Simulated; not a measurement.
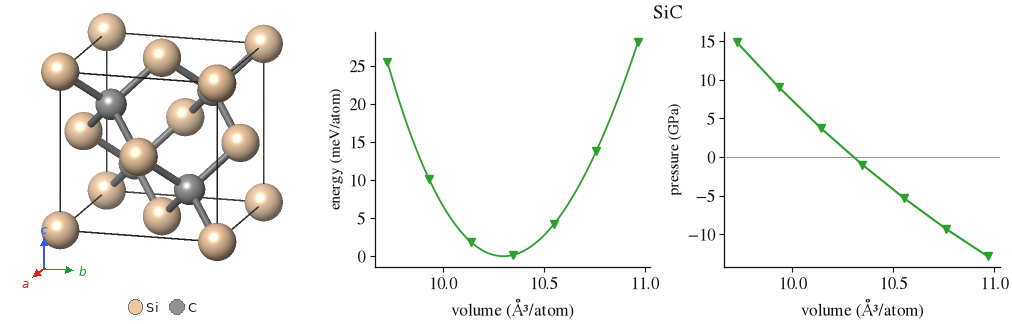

The picture above shows the energy and pressure against volume for SiC, space group F-43m (No. 216). The conventional cell is drawn beside the plot.

Cell as given: a = 3.082 Å, b = 3.082 Å, c = 3.082 Å, α = 60.00°, β = 60.00°, γ = 60.00°; 2 atoms.

How it was computed, with an electronic-structure code: plane-wave DFT, no spin polarisation; energies at scaled volumes of the given cell, shape and fractions fixed, counted from the fit's minimum, third-order Birch-Murnaghan fit. Level: HSE03.

k mesh 5×5×5; occupations Fermi–Dirac; smearing width 0.05 eV; potentials built-in PAW; wave cutoff 420 eV; density cutoff 1680 eV.

> How stiff is the solid, and where is its volume at rest?

A third-order Birch–Murnaghan fit gives V0 = 10.30 Å³/atom, B0 = 232 GPa and B′ = 3.9.

> How does the pressure vary with volume?

It falls from 14.85 GPa at volume 9.73 Å³/atom to −12.84 GPa at 10.97 Å³/atom, and changes sign near 10.30 Å³/atom.

Limits of the calculation: coarse k mesh.

Time and hardware: the HSE03 equation of state behind this (2 atoms in its input) took 27 s of wall time on 2 threads of AMD EPYC 7B13 (Zen 3). The host was shared, and the program was a development build.
